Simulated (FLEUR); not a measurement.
## A series of single points on CaSi2

System: CaSi2 (R-3m, 3 atoms in the cell).
Method: Kohn-Sham DFT of a periodic cell, PBE, all-electron, no spin polarisation (FLEUR MaX-R8.1 (later development tree)).

The 7 runs differ only in the geometry, by an even scaling of the cell at fixed fractional positions. The structure derives from a Materials Project entry.

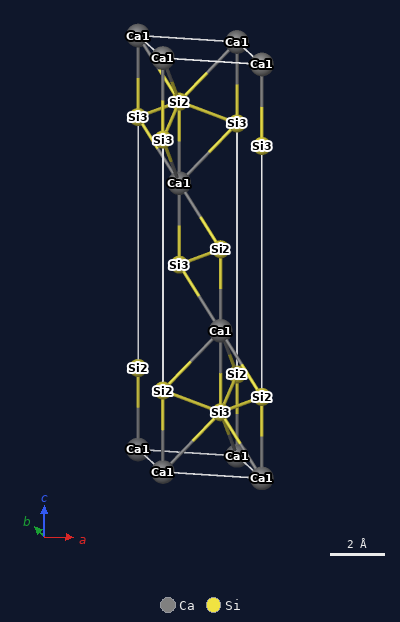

Figure 1. The structure of run 4 (ball-and-stick view of the cell 3 times as large as that of the calculation, set on its symmetry axes, seen slightly off an axis; atoms are numbered from 1 in the order of the input).

### Input of run 4
```
<?xml version="1.0" encoding="UTF-8" standalone="no"?>
<fleurInput fleurInputVersion="0.39">
   <comment>
      CaSi2                                                                                               
   </comment>
   <calculationSetup>
      <cutoffs Kmax="4.05" Gmax="12.6" GmaxXC="12.6" numbands="0"/>
      <scfLoop itmax="60" minDistance="0.00001" maxIterBroyd="15" imix="Anderson" alpha="0.05" precondParam="0.0" spinf="2.0" sdNocoIR="T"/>
      <coreElectrons ctail="T" frcor="F" kcrel="0" coretail_lmax="0"/>
      <xcFunctional name="pbe" relativisticCorrections="F"/>
      <magnetism jspins="1"/>
      <soc l_soc="F" theta="0.0" phi="0.0" spav="F"/>
      <expertModes spex="0" secvar="F"/>
      <geometryOptimization l_f="T" forcealpha="1.0" forcemix="BFGS" epsdisp="0.0005" epsforce="0.0002"/>
      <ldaU l_linMix="F" mixParam="0.05" spinf="1.0"/>
   </calculationSetup>
   <cell>
      <bzIntegration valenceElectrons="34.0" mode="hist" fermiSmearingEnergy="0.00183747">
         <kPointListSelection listName="default-1"/>
         <!-- k-points included here -->
         <xi:include xmlns:xi="http://www.w3.org/2001/XInclude" href="kpts.xml"> </xi:include>
      </bzIntegration>
      <!-- symmetry operations included here -->
      <xi:include xmlns:xi="http://www.w3.org/2001/XInclude" href="sym.xml"> </xi:include>
      <bulkLattice scale="1.0">
         <bravaisMatrix>
            <row-1>    3.6266314849405181     2.0938366640811226     9.9749444635392415</row-1>
            <row-2>   -3.6266314849405181     2.0938366640811226     9.9749444635392415</row-2>
            <row-3>    0.0000000000000000    -4.1876733281622451     9.9749444635392415</row-3>
         </bravaisMatrix>
      </bulkLattice>
   </cell>
   <atomSpecies>
      <species name="Calcium (Ca)" element="Ca" atomicNumber="20">
         <mtSphere radius="2.66" gridPoints="879" logIncrement="0.014"/>
         <atomicCutoffs lmax="11" lnonsphr="8"/>
         <electronConfig flipSpins="F">
            <coreConfig>(1s1/2) (2s1/2) (2p1/2) (2p3/2)</coreConfig>
            <valenceConfig>(3s1/2) (3p1/2) (3p3/2) (4s1/2)</valenceConfig>
         </electronConfig>
         <energyParameters s="4" p="3" d="3" f="4"/>
         <lo type="SCLO" l="0" n="3" eDeriv="0"/>
         <lo type="HELO" l="1" n="4" eDeriv="0"/>
         <lo type="HELO" l="1" n="4" eDeriv="1"/>
         <lo type="SCLO" l="2" n="3" eDeriv="2"/>
         <lo type="SCLO" l="3" n="4" eDeriv="2"/>
      </species>
      <species name="Silicon (Si)" element="Si" atomicNumber="14">
         <mtSphere radius="2.05" gridPoints="697" logIncrement="0.016"/>
         <atomicCutoffs lmax="8" lnonsphr="6"/>
         <electronConfig flipSpins="F">
            <coreConfig>(1s1/2)</coreConfig>
            <valenceConfig>(2s1/2) (2p1/2) (2p3/2) (3s1/2) (3p1/2) (3p3/2)</valenceConfig>
            <stateOccupation state="(3p1/2)" spinUp="0.333333" spinDown="0.333333"/>
            <stateOccupation state="(3p3/2)" spinUp="0.666667" spinDown="0.666667"/>
         </electronConfig>
         <energyParameters s="3" p="3" d="3" f="4"/>
         <lo type="SCLO" l="0" n="2" eDeriv="0"/>
         <lo type="SCLO" l="1" n="2" eDeriv="0"/>
         <lo type="SCLO" l="2" n="3" eDeriv="2"/>
         <lo type="SCLO" l="3" n="4" eDeriv="2"/>
      </species>
   </atomSpecies>
   <atomGroups>
      <atomGroup species="Calcium (Ca)">
         <relPos label="                   1">.0000000000 .0000000000 .0000000000</relPos>
         <force calculate="T" relaxXYZ="TTT"/>
      </atomGroup>
      <atomGroup species="Silicon (Si)">
         <relPos label="                   2">.1968395500 .1968395500 .1968395500</relPos>
         <relPos label="                   3">-.1968395500 -.1968395500 -.1968395500</relPos>
         <force calculate="T" relaxXYZ="TTT"/>
      </atomGroup>
   </atomGroups>
   <output dos="F" band="F" slice="F">
      <checks vchk="F" cdinf="F"/>
      <bandDOS minEnergy="-.5*Htr" maxEnergy="0.5*Htr" sigma="0.015" storeEVData="T"/>
      <vacuumDOS vacdos="F" integ="F" star="F" nstars="0" locx1="0.0" locy1="0.0" locx2="0.0" locy2="0.0" nstm="0" tworkf="0.0"/>
      <unfoldingBand unfoldBand="F" supercellX="1" supercellY="1" supercellZ="1"/>
      <plotting iplot="0" polar="F">
         <plot TwoD="T" vec1="  1.0  0.0  0.0" vec2="  0.0  1.0  0.0" vec3="  0.0  0.0  1.0" zero="  0.0  0.0  0.0" file="plot"/>
      </plotting>
      <chargeDensitySlicing numkpt="0" minEigenval="0.0" maxEigenval="0.0" nnne="0" pallst="F"/>
      <specialOutput eonly="F"/>
      <moessbauerParams electricFieldGradient="T" isomerShift="T" coreHyperfine="T" valenceHyperfine="T"/>
      <magneticCircularDichroism mcd="F" energyLo="-10.0" energyUp="0.0"/>
   </output>
  <!-- We include the file relax.xml here to enable relaxations (see documentation) -->
  <xi:include xmlns:xi="http://www.w3.org/2001/XInclude" href="relax.xml"> <xi:fallback/> </xi:include>
</fleurInput>
```

Command:
```bash
inpgen -f crystal.txt -profile fastHighL; fleur_MPI
```

Lattice vectors (Å) and fractional positions of run 4:
```
   1.919131    1.108011    5.278513
  -1.919131    1.108011    5.278513
   0.000000   -2.216021    5.278513
Ca  0.000000  0.000000  0.000000
Si  0.196840  0.196840  0.196840
Si  0.803160  0.803160  0.803160
```

Run 6 has the same physical settings and fractional positions; its lattice vectors (Å) are:
```
   1.944385    1.122591    5.347975
  -1.944385    1.122591    5.347975
   0.000000   -2.245183    5.347975
```

### Results, with one run withheld

```csv
run,volume per atom (Å³),"free energy per atom, from the lowest run given (meV)"
1,21.102,21.27
2,21.551,9.78
3,22.000,2.83
4,22.449,0.00
5,22.898,0.89
6,23.347,?
7,23.796,12.35
```

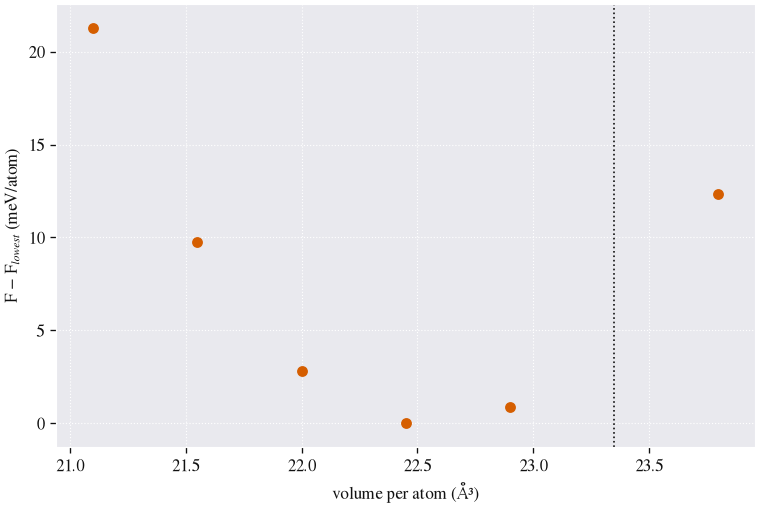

Figure 2. Free energy per atom of the runs given; the dotted line marks run 6.

Fit the runs given and predict run 6.

A cubic polynomial in V^(−2/3) (the Birch–Murnaghan form), fitted to the 6 runs given, misses them by at most 0.01 meV per atom. With x = V^(−2/3) − 0.12633 Å⁻², it reads F = 0.66164 + 1419.2 x + 6.5511e+05 x² + 4.4345e+05 x³ (meV per atom). At run 6 it gives 5.11 meV per atom, and the run itself gives 5.11. The fit has its minimum at 22.561 Å³ per atom, where V d²F/dV² gives 64.7 GPa. Cell shape and fractional positions are held, so this is the stiffness under even scaling; the relaxed bulk modulus wasn't computed.

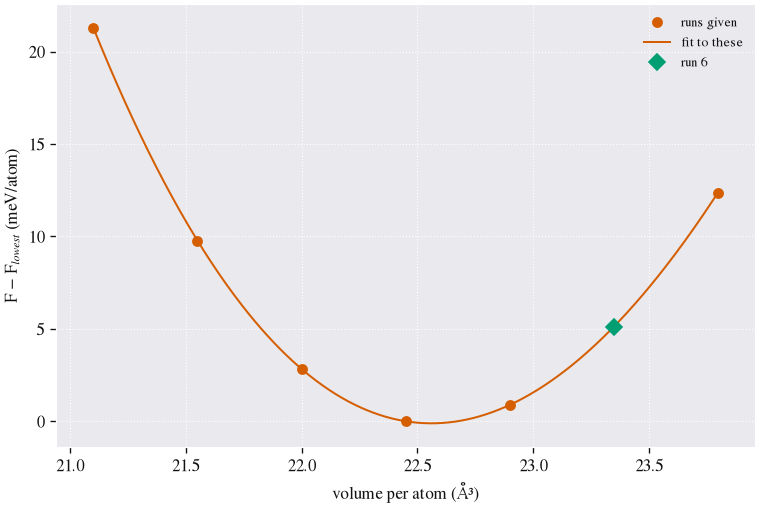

Figure 3. The fit and the withheld run.

### Output (run 6)
```
Welcome to FLEUR        (www.flapw.de)
      MaX-Release 8.1          (www.max-centre.eu)

 ========== k-point set info ==========
 Selected k-point list: default-1
 k-point list type: mesh
 8 x 8 x 8
 Number of k points: 65

 ------------Calculation Setup---------------------------
 Number of MPI-tasks      :            1
 Number of PE/node        :            1
 Number of OMP-threads    :            1
 Most efficient MPI parallelization for:
           1           5          13          65
 Additional eigenvalue parallelization possible
 Number of basis functions:          647
 Approximate size of matrices (H+S) per k-point:         0.006 GB
 --------------------------------------------------------

 Iteration:     1   Distance:       5.25553217 me/bohr^3

 Iteration:     2   Distance:       4.91220492 me/bohr^3

 Iteration:     3   Distance:       2.04055709 me/bohr^3

 Iteration:     4   Distance:       1.36100729 me/bohr^3

 Iteration:     5   Distance:       0.62664810 me/bohr^3

 Iteration:     6   Distance:       0.12350798 me/bohr^3

 Iteration:     7   Distance:       0.11581142 me/bohr^3

 Iteration:     8   Distance:       0.01177545 me/bohr^3

 Iteration:     9   Distance:       0.01167057 me/bohr^3

 Iteration:    10   Distance:       0.00237525 me/bohr^3

 Iteration:    11   Distance:       0.00092612 me/bohr^3

 Iteration:    12   Distance:       0.00034627 me/bohr^3

 Iteration:    13   Distance:       0.00007016 me/bohr^3

 Iteration:    14   Distance:       0.00005373 me/bohr^3

 Iteration:    15   Distance:       0.00000947 me/bohr^3

 ********************************************************************
 Run finished successfully
 Stop message:
   all done
 ********************************************************************
```

Wall time of the runs with 3 atoms in the input: PBE equation of state (6 runs), 1.9 to 2.3 min each; PBE single point, 3.7 min. They ran on one thread of Arm Neoverse V1. Each time covers all that its run computed. The hosts were shared with other jobs.
